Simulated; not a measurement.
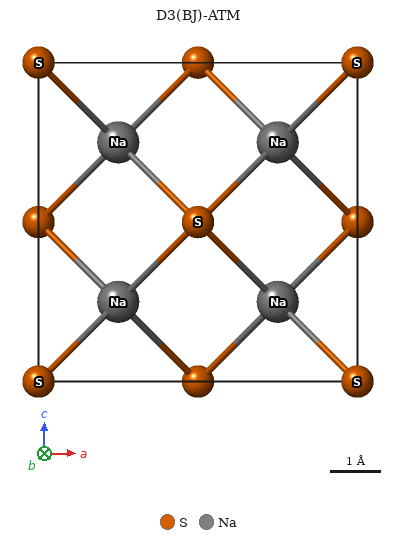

Crystalline Na2S (set up in Fm-3m), relaxed (cell and atoms) with several dispersion corrections. The picture shows the result with D3(BJ)-ATM. A ball-and-stick model of the conventional cell (4 times the calculation's cell), seen along the b axis. Lengths and directions refer to the drawn axes.

Computed with an electronic-structure code: PBE, built-in PAW. (plane-wave cutoff 420 eV; k-point mesh 7 × 7 × 7; occupations fermi-dirac; smearing width 0.05 eV; no spin polarisation; cell and atoms relaxed; force threshold 0.01 eV/Å)

| dispersion correction | volume (Å³/atom) | a (Å) |
| --- | --- | --- |
| D3(BJ) | ? | ? |
| D3(BJ)-ATM | 22.392 | 6.453 |
| D4 | 23.071 | 6.518 |
| none | 23.611 | 6.568 |

Q: One row is withheld. What does the calculation give there?

A: With D3(BJ) the volume is the smallest of the series, below D3(BJ)-ATM (22.392). The calculation gives 22.232 Å³/atom (a = 6.438 Å). In order of volume: D3(BJ) < D3(BJ)-ATM < D4 < none; the spread is 6.2 %.

Whether another phase lies lower wasn't checked.

Timing: 4 timed runs behind this (inputs of 3 atoms) took 3.1 to 3.5 s of wall time each, on 2 threads of Arm Neoverse V1. Among them: PBE+D3(BJ) cell relaxation, 3.1 s; PBE+D4 cell relaxation, 3.3 s; PBE cell relaxation, 3.5 s. This isn't a like-for-like benchmark. The hosts were shared with other jobs. The program was a development build.
